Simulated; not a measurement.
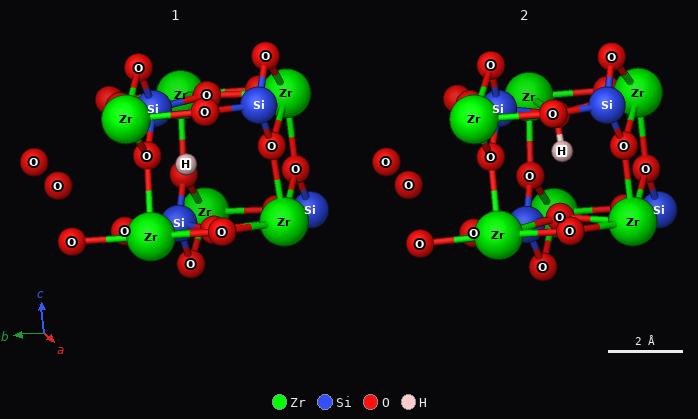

Two geometries of a defect cell of composition Zr6Si6HO24 (cell charge +1), drawn at one scale. One is the start of a relaxation, the other its converged end. Style: ball-and-stick. Shown: the atoms within 4.2 Å of the atom that moves most (axes of the larger cell on standard axes (2 times the calculation's cell) (origin shifted)), from a free direction.

Theory: DFT PBE, scalar-relativistic, plane waves, PAW. (plane-wave cutoff 420 eV; k-point mesh 2 × 2 × 2; occupations gaussian; smearing width 0.02 eV; no spin polarisation; atoms relaxed in a fixed cell; force threshold 0.03 eV/Å; at most 40 steps)

**Which of the two is the end point?**

Structure 2 is the relaxed one. Atoms near the defect were shaken at random by about 0.05 Å in each direction, so part of the fall in energy undoes that. The H atom moves most: 0.82 Å roughly along [0 −3 1]. Largest moves by element: H 0.82 Å, O 0.53 Å, Si 0.11 Å, Zr 0.10 Å. The cell doesn't change. Near-neighbour distances that change, for instance: H–O 1.954 → 1.012 Å, H–Si 1.915 → 2.505 Å, O–Zr 2.301 → 2.524 Å, O–Zr 2.157 → 2.304 Å. New bonds form, among them: H–O (1.95 → 1.01 Å). Bond angles that change, for instance: O–Si–O 122.2° → 105.4°, O–Si–O 121.7° → 110.4°, O–Si–O 94.0° → 101.5°. Over 9 geometry steps the energy falls by 3.689 eV per cell of the calculation. Largest force component: 2.2 eV/Å at the start, 0.0076 eV/Å at the end.

Limits of the set-up: the periodic images lie only 6.7 Å apart, so the values are limited by the cell's size; the cell is charged, on a uniform background, and energies carry no finite-size correction.

Time and hardware: the PBE relaxation behind this (37 atoms in its input) took 75 s (wall time) on 8 threads of Arm Neoverse V1, with a peak memory of 2.4 GiB. Command: `dft run input.yaml --threads 8 --pin off --max-ram 16384MiB --backend cpu --events-out ev --progress --plain --runs-dir out`. The host was shared with other jobs. The program was a development build.
